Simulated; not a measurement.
# Geometry relaxation, with input and output: InAs (part 2 of 2)

InAs (2 atoms in the cell); DFT PBEsol, scalar-relativistic, plane waves, PAW, no spin polarisation; cutoff 420 eV, 12×12×12 k-mesh, Fermi–Dirac smearing of 0.15 eV. The structure derives from an entry of the Crystallography Open Database. It belongs to a series of runs on one base structure; here: relaxed at -1 GPa.

Geometry of the input (Å; fractional positions):
```
0.0000  3.0437  3.0437
3.0437  0.0000  3.0437
3.0437  3.0437  0.0000
In 0.0000  0.0000  0.0000
As 0.7500  0.7500  0.7500
```

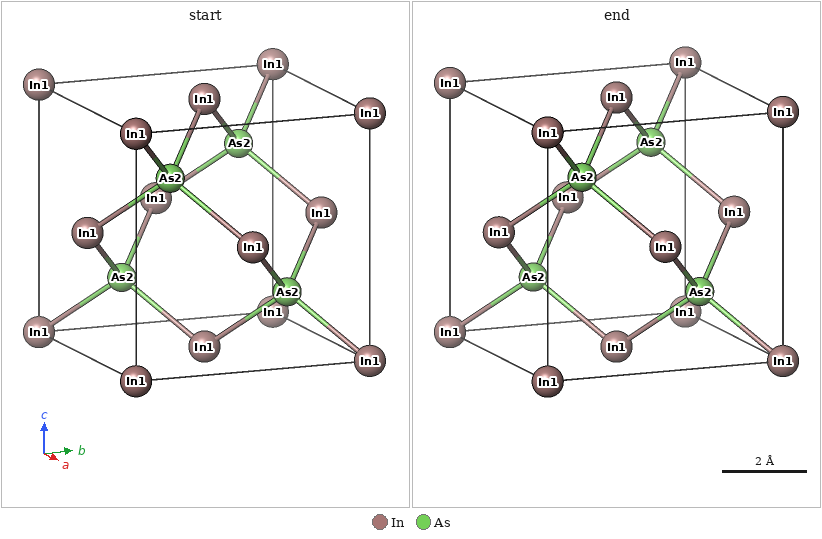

**Figure 1.** Before (left) and after (right) the relaxation, at one scale (ball-and-stick view of the cell 4 times as large as that of the calculation, set on its symmetry axes, seen slightly off an axis). After 2 geometry steps the energy has risen by 1.8 meV per atom. With the target pressure of -1 GPa, the enthalpy E + pV changes by −1.6 meV per atom. All forces vanish by symmetry, so only the cell relaxes. Pressure: 0.00 GPa at the start and −1.01 GPa at the end. No atom moves by more than 0.005 Å relative to the cell. Cell: a = b = c 6.087 → 6.126 Å (+0.6 %). Volume +1.9 %. Distances before and after: In1–As2 2.636 → 2.653 Å. The space group stays F-43m (No. 216). A last SCF at the same geometry on a re-selected plane-wave basis shifts the energy by −0.1 meV per atom. (Atoms are counted from 1 in the order of the input.)

```
basis re-selected at this cell: Δ(F+E_penalty+E_count) = -1.979e-4 eV, ΔP = -0.000 GPa vs the last step (what re-selecting the basis moved, of the pressure what is left beyond the Pulay correction that the steps carried, after the strain that the cell walked since its last selection, with what the two solves' SCF thresholds leave and, on support functions, any second-order correction that the steps lacked; it is no measure of the basis error at this ecutwfc). This SCF's stress stands 1.04e-2 GPa from its target on what of the cell is left free (relax.cell.stress_tol is 2.00e-2 GPa) and its largest allowed force component is 3.54e-17 eV/Å (relax.f_tol is 1.00e-3 eV/Å): within both
SCF converged after 6 iterations
Free energy (F): -10338.826201 eV
Harris-Foulkes:  -10338.826201 eV  (|F-HF|=1.82e-12)
Internal energy: -10338.822059 eV  (E = F + TS)
E sigma→0 (E₀):  -10338.824130 eV
Entropy (-TS):   -0.004141 eV (-2.071 meV/atom)
Fermi energy:    7.550289 eV
--- Per-component energies (eV) ---
  E_band       = -328.054407
  E_kinetic    = 346.138269
  E_local      = -3330.020030  (includes V_loc(G=0)·N_el)
  E_nonlocal   = -299.815110
  E_hartree    = 1603.342336
  E_xc         = -291.569791
  E_vxc        = -178.395823  (∫ρ·V_xc dr)
  E_paw        = -5877.602031  (= ΣΔE_a)
  E_vpaw       = -72.646404  (= ΣTr[D̂ρ^β])
  E_aug_tail   = 0.000034  (compensation charges beyond the density's cutoff)
  E_ewald      = -2490.498067
  E_core_change = 1.202331  (= ΣΔE_core)
  E_smearing   = -0.004141  (= −TS)
  E_closure    = 0.000000  (closes the sum)
  Σ components = -10338.826201   (vs F -10338.826201, Δ=0.00e0)
--- Forces (eV/Å), atoms counted from 1 ---
  atom   1  In    -0.00000000     0.00000000     0.00000000
  atom   2  As     0.00000000     0.00000000    -0.00000000
  max |Σ_I F_I| component: 5.87e-17 eV/Å
--- Stress (GPa, compression-positive) ---
       -1.010430       0.000000       0.000000
        0.000000      -1.010430       0.000000
        0.000000       0.000000      -1.010430
  P = ⅓ Tr σ = -1.0104 GPa (-10.104 kbar)
--- Band table (eV; the first three rows and the last of 72) ---
  k-point 0: bands = ["-27.7790", "-27.7790", "-27.7790", "-27.7721", "-27.7721", "-7.0649", "-7.0649", "-7.0649", "-6.9520", "-6.9520", "-4.4509", "6.7112", "7.1949", "7.1949", "7.1949", "11.0452", "11.0452", "11.0452"]
  k-point 1: bands = ["-27.7790", "-27.7790", "-27.7790", "-27.7720", "-27.7720", "-7.0730", "-7.0625", "-7.0625", "-6.9521", "-6.9521", "-4.3828", "5.8186", "7.1087", "7.1087", "7.8550", "11.0535", "11.1743", "11.1743"]
  k-point 2: bands = ["-27.7790", "-27.7789", "-27.7789", "-27.7720", "-27.7720", "-7.0946", "-7.0562", "-7.0562", "-6.9520", "-6.9520", "-4.1862", "4.6561", "6.8984", "6.8984", "8.2672", "11.3722", "11.4710", "11.4710"]
  k-point 71: bands = ["-27.7790", "-27.7789", "-27.7786", "-27.7720", "-27.7718", "-7.2073", "-7.0208", "-6.9987", "-6.9659", "-6.9447", "-2.5427", "1.6217", "4.3744", "4.4611", "11.2105", "11.3954", "12.0180", "13.1625"]
--- Relaxed structure (3 steps of the walk, 3 accepted, 1 SCFs on fresh bases) ---
  F+E_penalty+E_count = -10338.82620058 eV   max|allowed force component| = 3.542e-17 eV/Å   (the final SCF, on the basis selected at the relaxed cell)
  cell:  # Å, volume = 57.4853 Å³
    - [1.8470723619246513e-33, 3.063201993290646, 3.063201993290646]
    - [3.063201993290646, 8.71308617625146e-33, 3.063201993290646]
    - [3.063201993290646, 3.063201993290646, 7.197212996465021e-33]
  atoms:
    - { symbol: In, position: [1.1633420189056027e-33, -1.2635278471626289e-33, -1.1831155376405419e-33] }
    - { symbol: As, position: [0.7500000000000001, 0.7500000000000001, 0.7500000000000001] }
```

## Trajectory as extended XYZ (Å, eV, eV/Å), 4 frames, from step=1 to step=4
```
2
Lattice="0.0000 3.0437 3.0437 3.0437 0.0000 3.0437 3.0437 3.0437 0.0000" Properties=species:S:1:pos:R:3:forces:R:3 step=1 energy=-10338.82969 pressure_GPa=0.00
In    0.0000    0.0000    0.0000    0.0000   0.0000   0.0000
As    4.5656    4.5656    4.5656    0.0000   0.0000   0.0000
2
Lattice="0.0000 3.0687 3.0687 3.0687 0.0000 3.0687 3.0687 3.0687 0.0000" Properties=species:S:1:pos:R:3:forces:R:3 step=2 energy=-10338.82371 pressure_GPa=-1.28
In    0.0000    0.0000    0.0000    0.0000   0.0000   0.0000
As    4.6031    4.6031    4.6031    0.0000   0.0000   0.0000
2
Lattice="0.0000 3.0632 3.0632 3.0632 0.0000 3.0632 3.0632 3.0632 0.0000" Properties=species:S:1:pos:R:3:forces:R:3 step=3 energy=-10338.82600 pressure_GPa=-1.01
In    0.0000    0.0000    0.0000    0.0000   0.0000   0.0000
As    4.5948    4.5948    4.5948    0.0000   0.0000   0.0000
2
Lattice="0.0000 3.0632 3.0632 3.0632 0.0000 3.0632 3.0632 3.0632 0.0000" Properties=species:S:1:pos:R:3:forces:R:3 step=4 energy=-10338.82620 pressure_GPa=-1.01
In    0.0000    0.0000    0.0000    0.0000   0.0000   0.0000
As    4.5948    4.5948    4.5948    0.0000   0.0000   0.0000
```

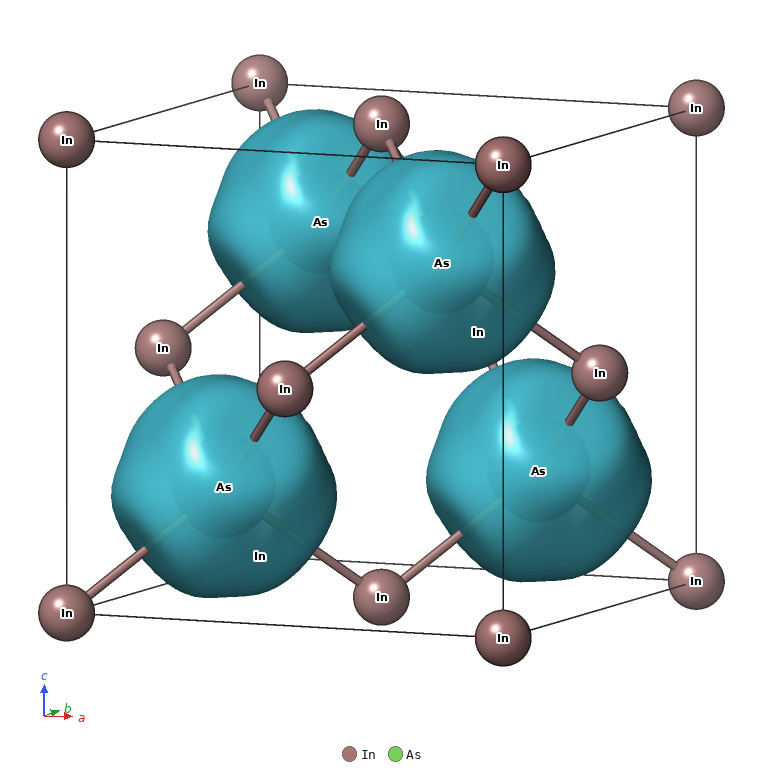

**Figure 2.** Isosurface of the ELF at 0.55 (cyan), seen slightly off an axis. Core shells and regions of very low density are left out. Sticks mark near contacts. The outline is the cell set on symmetry axes. Values along some short contacts: In–As (2.65 Å): the ELF peaks at about 0.75 between the atoms (a shared electron pair). In a PAW calculation such maps are meaningful between the atoms, not at the nuclei.

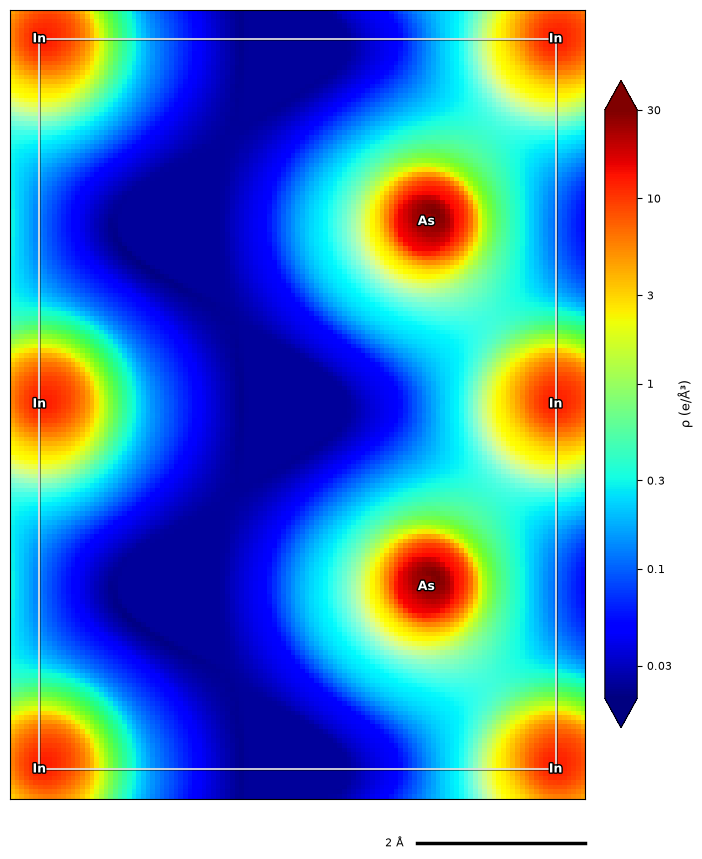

**Figure 3.** Valence pseudo-density on the (011) plane of the conventional cell. Atoms in the plane: In and As. In–As (2.65 Å): ρ at the midpoint is about 0.39 e/Å³. Away from the nuclei the density in this plane falls to 0.01 e/Å³ at its lowest.

## Key numbers

| quantity | value |
| --- | --- |
| outcome | converged |
| space group (tolerance 0.01 Å) | F-43m (216) |
| electrons treated | 28 |
| free energy | −10338.8262 eV |
| Fermi energy | 7.550 eV |
| gap on the k-point mesh | none (metallic) |
| pressure | −1.01 GPa |
| final volume | 57.49 Å³ |
| largest force (length of the vector) at the end | under 0.001 eV/Å |
| final cell | a = 4.332 Å, b = 4.332 Å, c = 4.332 Å, α = 60.00°, β = 60.00°, γ = 60.00° |
| wall time | 62 s |
| peak memory | 0.43 GiB |

## Remarks

Results are sensitive to the k-point mesh.

Hardware used: one thread of AMD EPYC (Zen 3). The host was shared with other jobs. The program was a development build.
